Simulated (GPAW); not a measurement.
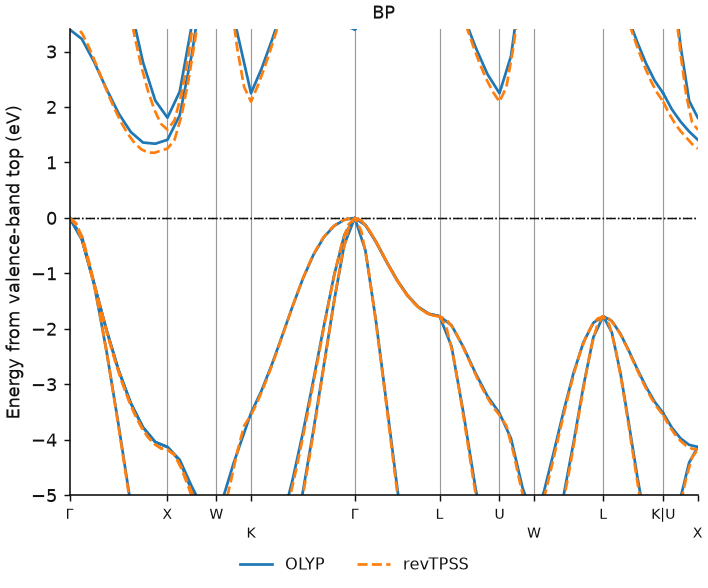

Band structures of zincblende BP, space group F-43m (No. 216), 2 atoms in the primitive cell (cubic a = 4.538 Å), by two methods on the same cell. Each is counted from its own valence-band top.

What changes from one method to the other?

Answer. OLYP gives a gap of 1.34 eV along the path and revTPSS gives a gap of 1.17 eV along the path.

Settings. OLYP: PAW data sets generated in the run's folder for this functional, no spin polarisation, no spin-orbit coupling, 10×10×10 k mesh, 800 eV cutoff, Fermi-Dirac smearing of 0.05 eV (GPAW). revTPSS: GPAW PAW data sets (gpaw-data 1.2.1), no spin polarisation, no spin-orbit coupling, 10×10×10 k mesh, 800 eV cutoff, Fermi-Dirac smearing of 0.05 eV (GPAW 26.7.0).

LDA, GGA and most meta-GGA functionals understate gaps. revTPSS: the PAW data sets were made with another functional.

Time and hardware: of two timed runs behind this (inputs of 2 atoms), the shorter needed 20 s of wall time and the longer 2.1 min, on one thread of Arm Neoverse V1 or Intel Xeon Platinum 8488C (Sapphire Rapids). The hosts were shared with other jobs, which can slow a run.
